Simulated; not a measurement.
Take the following structure.

Space group Fmm2 (No. 42). a = 2.515 Å, b = 6.045 Å, c = 4.340 Å, α = 90.00°, β = 90.00°, γ = 90.00°
```csv
atom,site,symmetry,x,y,z
B,4a,mm2,0.5000,0.0000,0.5089
N,4a,mm2,0.5000,0.0000,0.1752
```

**Give a crystallographic description of this input.**

This is BN. It takes space group Fmm2 (No. 42) on a face-centred orthorhombic lattice. In the cell are 4 B, 4 N, which makes 4 formula units. The polyhedra are BN3 triangles; they share corners. Around each B lie three N in a trigonal planar arrangement at 1.45 Å. Each N has three B in a trigonal planar arrangement at 1.45 Å. The contacts within bonding distance build BN layers parallel to (010).

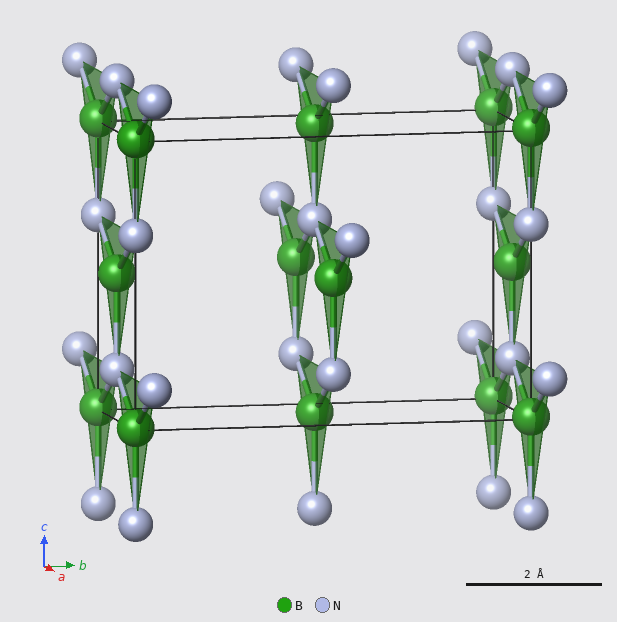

View slightly off an axis, drawn as a polyhedral model. Atoms at the boundary of the conventional unit cell (the box) are drawn once for each face, edge or corner they touch. Some atoms of the next cells are drawn as well. Colours: boron green, nitrogen light blue.

It goes back to a structure listed in the Materials Project. The atoms were relaxed in a fixed cell with DFT PBE+D3(BJ), scalar-relativistic, plane waves, PAW.

Timing: the PBE+D3(BJ) relaxation behind this (2 atoms in its input) took 63 s on one thread of Arm Neoverse V1. The command was `dft run input.yaml --threads 1 --pin off --max-ram 2560MiB --backend cpu --events-out ev --progress --plain --runs-dir out`. The host was shared, so the time is rough. The program was a development build.
